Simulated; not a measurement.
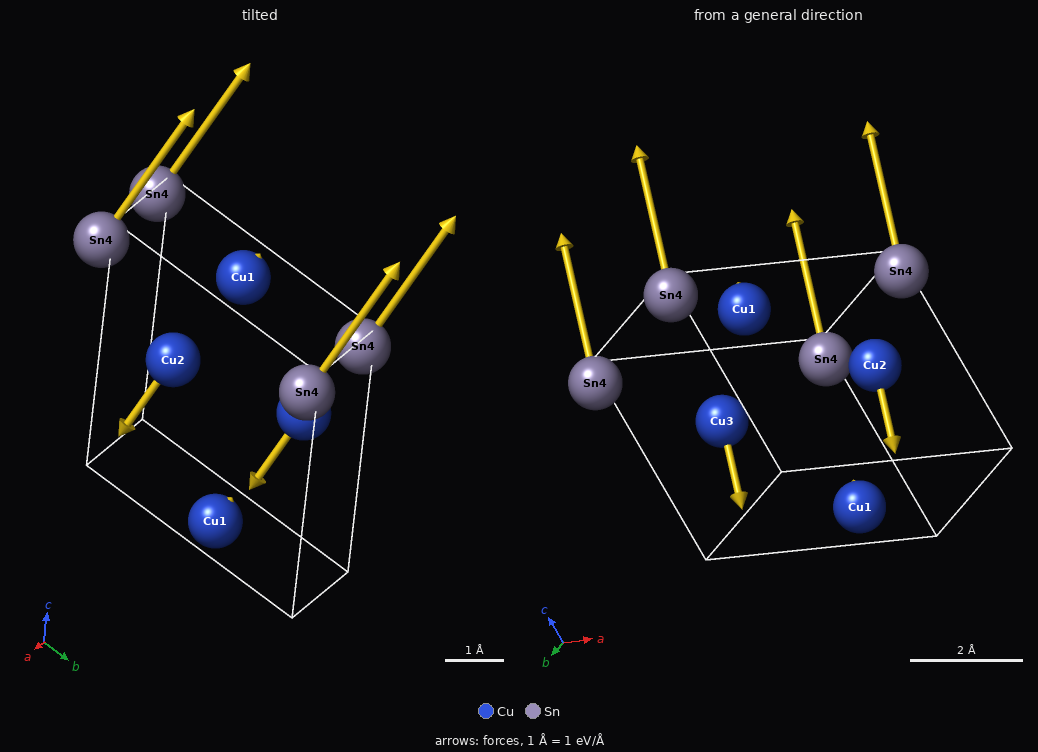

A spheres-only rendering, viewed slightly off an axis and from a general direction. The lines enclose the cell (the run's own, in a reduced setting); boundary atoms appear with their images. The arrows are the computed forces on the atoms.

System: Cu$_{3}$Sn. Method: DFT PBEsol, scalar-relativistic, plane waves, PAW; 420 eV cutoff, k-points about 0.17 Å⁻¹ apart, Gaussian smearing of 0.1 eV, no spin polarisation.

Q: Would an optimiser stop at this geometry?

A: No. The atoms still feel forces of up to about 2.4 eV/Å, far above a usual threshold of 0.01 to 0.03 eV/Å.

Q: Which atom is pushed hardest?

A: Sn4, about 2.4 eV/Å.

Starting structure: a structure listed in the Materials Project. The cell was then strained or its atoms displaced on purpose. The program was used for an electronic-structure calculation on it.

Cost: the PBEsol single point behind this (4 atoms in its input) took 47 s of wall time on one thread (processor not recorded). Command: `dft run input.yaml --threads 1 --pin off --max-ram 1331MiB --backend cpu --events-out ev --progress --plain --runs-dir out`. The program was a development build.
